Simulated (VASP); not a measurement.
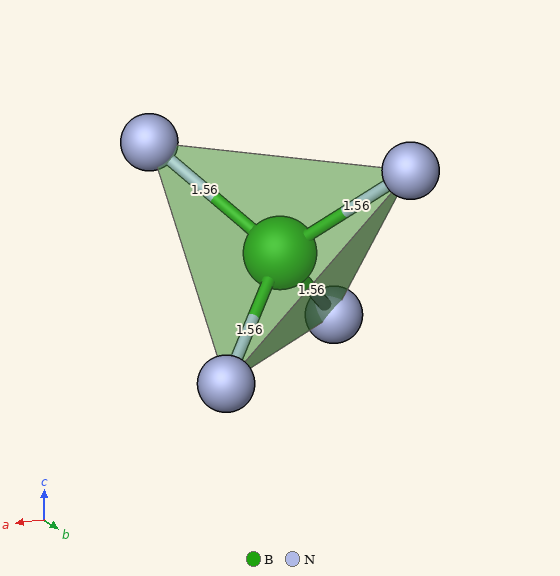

Coordination of B in BN (F-43m); bond lengths in Å. Continuous shape measures are computed against ideal polyhedra (0 is ideal; above about 3 the distortion is strong). Source: coordinates from a relaxation with VASP Kohn-Sham DFT of a periodic cell, PBE with D3(BJ), VASP PAW PBE potentials, recommended (VASP 6.6.1).

### Name the coordination polyhedron and say how regular it is.

BN4: an essentially ideal tetrahedron (coordination number 4, S = 0.00; next best see-saw, S = 9.8).

### Does the central atom sit at the centroid of its ligands?

Yes, to within 0.01 Å; the site symmetry is -43m.

The PBE+D3(BJ) cell relaxation behind this (2 atoms in its input) took 7.3 s of wall time on one MPI rank of Intel Xeon 6975P-C (Granite Rapids). Launch command: `mpirun -np 1 vasp_std > vasp.out`. The host was shared with other jobs.
